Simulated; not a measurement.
```xyz
2
Lattice="-2.5221 0.0210 -0.0151 0.0154 -0.0218 2.5586 1.2269 4.1745 -0.0274" Properties=species:S:1:pos:R:3 pbc="T T T"
Cu   -1.2646    3.0683    0.6320
Cu   -0.0153    1.1054    1.8840
```

Space group P-1; a structure from a database of computed crystals, not necessarily the ambient phase; changed on purpose from its base cell (all atoms moved at random, sigma 0.02 A a component, cell strained at random, sigma 0.06); computed pressure about −14 GPa in this cell; computed without spin polarisation.

Method: DFT PBEsol, scalar-relativistic, plane waves, PAW.

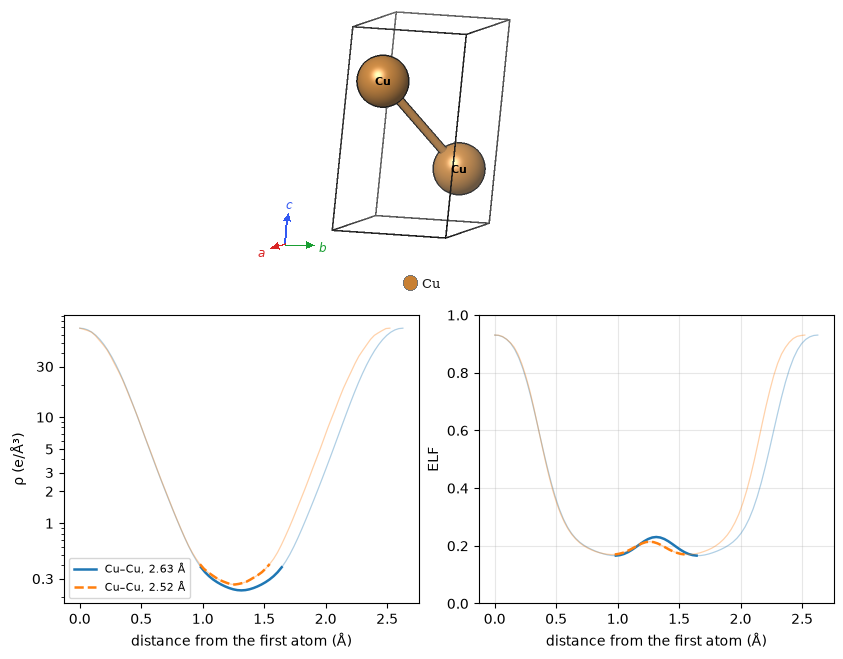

Cu. Valence electron density and ELF along straight lines between neighbouring atoms. Thin, pale parts lie inside the atomic spheres. The structure is drawn too.

In a PAW calculation such maps are meaningful between the atoms, not at the nuclei.

Q: What can be read from the curves?

A: Cu–Cu (2.63 Å): the density is about 0.23 e/Å³ at the midpoint; the ELF is about 0.25 at the midpoint: no shared electron pair shows on this line.
Cu–Cu (2.52 Å): ρ at the midpoint is about 0.26 e/Å³; the ELF is about 0.20 at the midpoint (no localised pair shows between them).

The PBEsol single point behind this (2 atoms in its input) took 55 s of wall time on one thread of Arm Neoverse V2, with a peak memory of 0.84 GiB. Launch command: `dft run input.yaml --threads 1 --pin off --max-ram 2560MiB --backend cpu --events-out ev --progress --plain --runs-dir out`. The host was shared, so the time is rough. The program was a development build.
